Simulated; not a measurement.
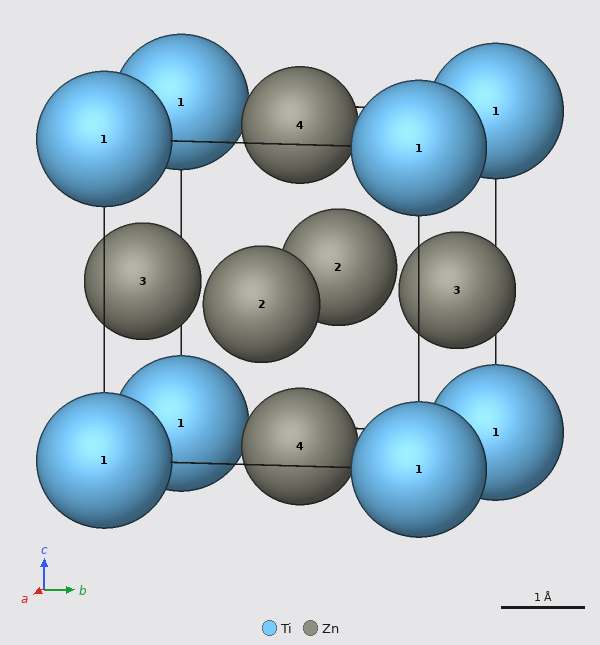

The starting point is a symmetric starting cell of TiZn3. The picture is a spheres-only view of the cell of the calculation, seen slightly off an axis.

Computed with DFT PBE, scalar-relativistic, plane waves, PAW. Settings: plane-wave cutoff 420 eV; k-point mesh 12 × 12 × 12; occupations gaussian; smearing width 0.1 eV; no spin polarisation.

Now this is done to it. The cell is strained by +0.1 % along [1 1 1] and −5.9 % across it (volume −11.2 %) and atoms are displaced by up to 0.26 Å (root mean square over those that move 0.24 Å) relative to the cell: Ti1 0.15 Å along [1 1 1], Zn2 0.26 Å along [−3 3 −1]. No relaxation follows. The starting cell wasn't computed here and needn't be at equilibrium, so the pressure needn't be due to the change alone.

Input
```yaml
crystal:
  lattice:
    - [3.78061369, 0.078644, 0.078644]
    - [0.078644, 3.78061369, 0.078644]
    - [0.078644, 0.078644, 3.78061369]
  atoms:
    - { symbol: Ti, position: [0.0223345779, 0.0223345779, 0.0223345779] }
    - { symbol: Zn, position: [-0.0511480935, 0.544897891, 0.4839156246] }
    - { symbol: Zn, position: [0.4839156246, -0.0511480935, 0.544897891] }
    - { symbol: Zn, position: [0.544897891, 0.4839156246, -0.0511480935] }
basis:
  ecutwfc: 420
kpoints:
  mp_grid: { grid: [12, 12, 12] }
hamiltonian:
  xc: pbe
scf:
  occupations: { method: gaussian, width: 0.1 }
output:
  forces: true
  stress: true
  eigenvalues: true
  populations: true
```

Command:
```bash
dft run input.yaml --threads 1 --pin off --max-ram 1331MiB --backend cpu --events-out ev --progress --plain --runs-dir out
```

Question: What does the calculation give for the changed structure?

Answer: The pressure is 22.5 GPa (not all of it need come from the change, since the unchanged cell can be under pressure at this level too). The principal stresses (compression positive) are 5.8 GPa along [1 1 1] and 30.9 GPa across it. The largest forces, 2.8 eV/Å, act on Zn2, Zn3 and Zn4; on Zn3 it points roughly along [0 3 −2]. The forces mostly point back along the displacements (cosine −0.93). Some distances before and after: Zn–Zn 2.780 → 2.291 to 2.974 Å, Ti–Zn 2.780 → 2.474 to 2.808 Å. The space group (tolerance 0.01 Å) goes from Pm-3m (No. 221) to R3 (No. 146).

Drawn alike, the variant:

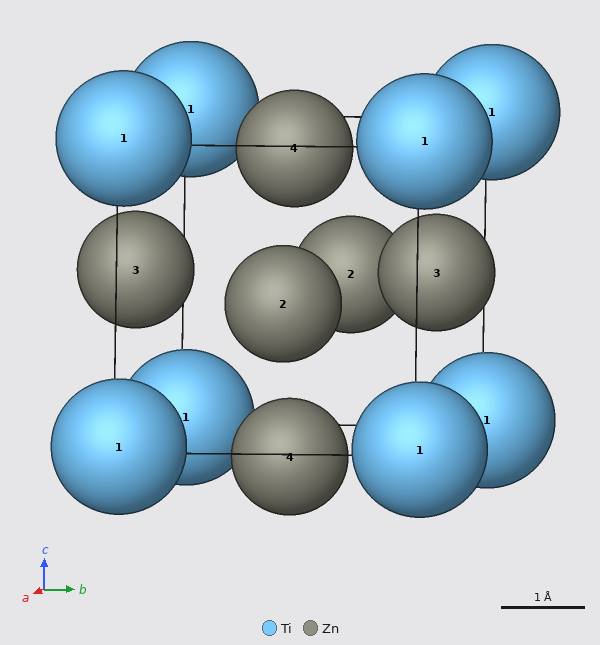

Time and hardware: the PBE single point behind this (4 atoms in its input) took 67 s (wall time) on one thread (processor not recorded). The program was a development build.
